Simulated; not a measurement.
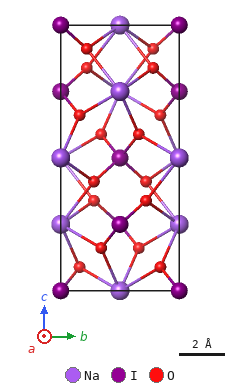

Solid NaIO₄ (set up in I4_1/a), before the relaxation. Style: ball-and-stick. Shown: the conventional cell (2 times the calculation's cell), along the a axis. Lengths and directions refer to the drawn axes.

These are results of an electronic-structure code, DFT, PBE, plane-wave PAW, default files, scalar-relativistic, not measurements.

Input file:
```yaml
crystal:
  lattice:
    - [-2.6611, 2.6611, 5.965]
    - [2.6611, -2.6611, 5.965]
    - [2.6611, 2.6611, -5.965]
  atoms:
    - { symbol: Na, position: [0.5, 0.5, 0.0] }
    - { symbol: Na, position: [0.25, 0.75, 0.5] }
    - { symbol: I, position: [0.0, 0.0, 0.0] }
    - { symbol: I, position: [0.75, 0.25, 0.5] }
    - { symbol: O, position: [0.248, 0.309, 0.379] }
    - { symbol: O, position: [0.059, 0.18, 0.561] }
    - { symbol: O, position: [0.93, 0.869, 0.621] }
    - { symbol: O, position: [0.619, 0.498, 0.439] }
    - { symbol: O, position: [0.502, 0.941, 0.121] }
    - { symbol: O, position: [0.691, 0.07, 0.939] }
    - { symbol: O, position: [0.82, 0.381, 0.879] }
    - { symbol: O, position: [0.131, 0.752, 0.061] }
kpoints:
  mp_grid: { grid: [6, 6, 6] }
scf:
  occupations: { method: fermi_dirac, width: 0.02 }
hamiltonian:
  xc: pbe
  pseudopotentials: { kind: paw }
output:
  forces: true
  stress: true
  populations: true
  efg:
    quadrupole_moments_barn: { Na: 0.104, I: -0.68822, O: -0.02558 }
    contact_densities: true
relax:
  f_tol: 0.02
  max_steps: 60
```

Launched with:
```bash
dft run input.yaml --threads 1 --pin off --max-ram 2560MiB --backend cpu --events-out ev --progress --plain --runs-dir out
```

Question: What does the optimiser find from here?

Answer: The largest moves, 0.14 Å, are those of 8 atoms (O5, O6, O7, O8 and others). O12 goes along [1 3 1]. Na and I stay in place. The lattice vectors keep their values. Among the contacts that change: Na1–O10 2.577 → 2.505 Å, I3–O10 1.793 → 1.798 Å. Among the angles between lasting bonds that change: O5–I3–O7 107.4° → 114.5°, O5–I3–O10 110.5° → 107.0°, Na2–O6–I4 117.8° → 121.1°. The space group stays I4_1/a (No. 88). After 4 accepted moves (5 points after the start) the energy has fallen by 32.1 meV per atom. The largest force component goes from 0.72 to 0.0002 eV/Å. The line search rejected the trial step at point 4 of the run, counted from 0. Cost: 45 s on 1 thread of AMD EPYC 9R45 (Zen 5), with other jobs on the host, peak memory 0.78 GiB.

After the run, drawn alike:

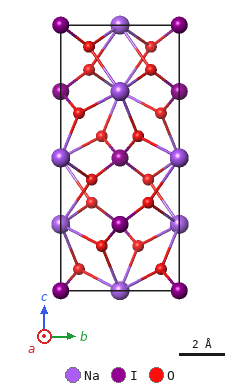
